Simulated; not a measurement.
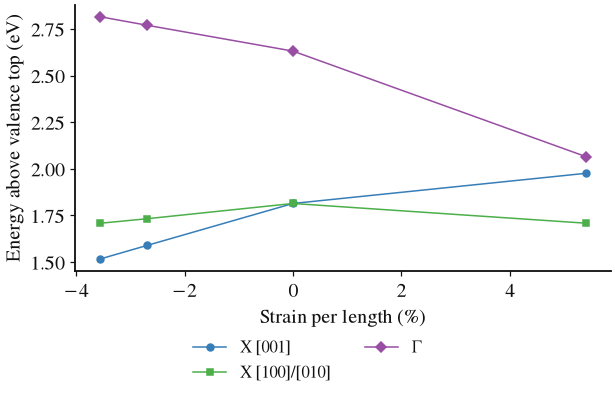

Lowest conduction level at each named k point, counted from the valence-band top at Γ.

System: zincblende AlAs, space group F-43m (No. 216), 2 atoms in the primitive cell, relaxed with r2SCAN; unstrained, cubic a = 5.678 Å. The cell is strained along z with the other two lengths held; symmetry fixes the atoms. Points keep the names of the unstrained cell; those that the strain makes unlike carry their directions on the cubic axes x, y, z. r2SCAN, built-in PAW set, no spin polarisation, no spin-orbit coupling, 8×8×8 k mesh, 500 eV cutoff, fixed occupations.

Question: How does the strain split the X points of the conduction band?

Answer: Unstrained, the X points are equivalent. At +5.42 % the lowest conduction level is 1.71 eV at X [100]/[010] and 1.98 eV at X [001] above the valence top, a splitting of 0.27 eV, or 49 meV for each 1 % of strain on average.

The values:
| strain | X [001] (eV) | X [100]/[010] (eV) | Γ (eV) |
| --- | --- | --- | --- |
| −3.57 % | 1.52 | 1.71 | 2.82 |
| −2.69 % | 1.59 | 1.73 | 2.77 |
| 0 % | 1.81 | 1.81 | 2.63 |
| +5.42 % | 1.98 | 1.71 | 2.06 |

The strain splits the threefold valence top at Γ, and levels count from its highest part. Spin-orbit coupling is left out, which matters for As. The PAW data sets were made with another functional. LDA, GGA and most meta-GGA functionals understate gaps.

Cost: 4 timed runs behind this (r2SCAN single point; inputs of 2 atoms) took 1.9 to 3 s of wall time each, on 4 threads of Arm Neoverse V1 or Arm Neoverse V2. Launch command: `dft run input.yaml --threads 4 --pin off --max-ram 5529MiB --backend cpu --events-out ev --progress --plain --runs-dir out`. The hosts were shared with other jobs. The program was a development build.
